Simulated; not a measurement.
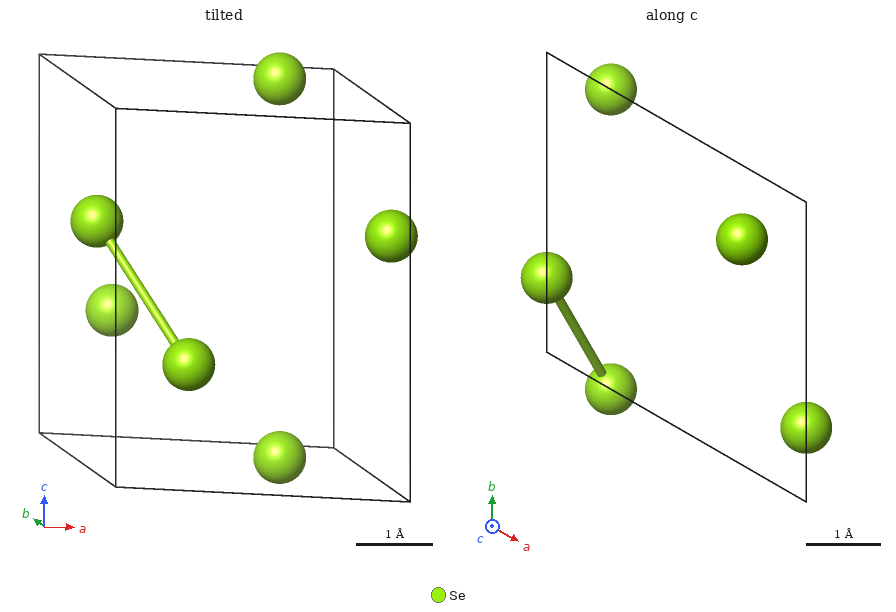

View slightly off an axis and along the c axis, drawn as a ball-and-stick model. One conventional unit cell is outlined, and atoms on its boundary appear in each equivalent place. Cell: a = 4.07 Å, b = 4.07 Å, c = 5.13 Å, α = 90.00°, β = 90.00°, γ = 120.00°.

Starting structure: a structure as deposited in the Crystallography Open Database. Earlier steps of the study, as a rule a relaxation of our own, may have changed the cell and positions, so they can lie some per cent off the listed ones. An electronic-structure calculation with the program was run on it.

### What can be read from this drawing?

The element is selenium. The structure has P3_121 (No. 152) symmetry and a primitive hexagonal lattice. The cell holds three atoms. The neighbours of Se are two Se in a bent arrangement at about 2.4 Å. The bonds build Se chains along [001].

Run with DFT r2SCAN, scalar-relativistic, plane waves, PAW and these settings: a basis cut at 500 eV, a 12×12×8 mesh of k-points, Gaussian smearing of 0.02 eV, no spin polarisation.

### Is the electronic structure metallic or gapped?

A semiconductor at this level, with a gap of 0.69 eV, indirect.

### Is this the optimised geometry for these settings?

No. The largest force is 0.37 eV/Å, on Se. The pressure is 1.2 GPa, so the cell would expand.

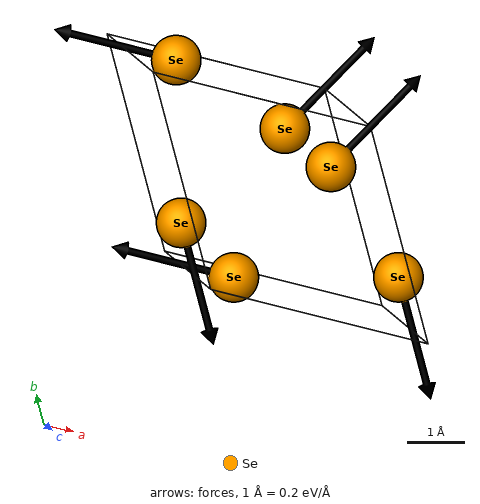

The forces as arrows. The run's cell of 3 atoms is drawn.

A run of the r2SCAN single point behind this (3 atoms in its input) took 4.5 min of wall time on one thread of AMD EPYC 7R43 (Zen 3). The command was `dft run input.yaml --threads 1 --pin off --max-ram 2560MiB --backend cpu --events-out ev --progress --plain --runs-dir out`. The host was shared, and the program was a development build.
